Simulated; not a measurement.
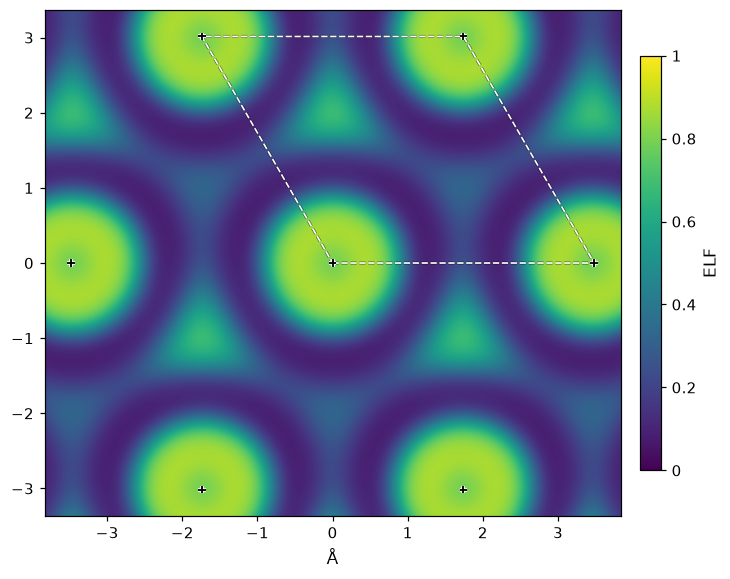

The electron localisation function on a plane through atoms (crosses mark nuclei in the plane).

These are results of DFT, PBE, PAW with the program's default frozen-core files, scalar-relativistic, not measurements.

Candidates:
A. ScAl, a = 3.37 Å, b = 3.37 Å, c = 3.37 Å, α = 90.00°, β = 90.00°, γ = 90.00°. Space group Pm-3m; a structure from a database of computed crystals, not necessarily the ambient phase; spin-polarised.
B. Lu, a = 3.48 Å, b = 3.48 Å, c = 25.46 Å, α = 90.00°, β = 90.00°, γ = 120.00°. Space group R-3m; a structure from a database of computed crystals, not necessarily the ambient phase; the program warned that a starting moment wasn't kept; spin-polarised, but the moments vanished.

**Which candidate gave the map?**

Candidate B: Lu on the (001) plane of the conventional cell, which holds Lu.

Time and hardware: of two timed runs behind this (inputs of 2 to 3 atoms), the shorter took 4.2 s of wall time and the longer 99 s, on 1 to 2 threads of Arm Neoverse V2. The hosts were shared, and the program was a development build.
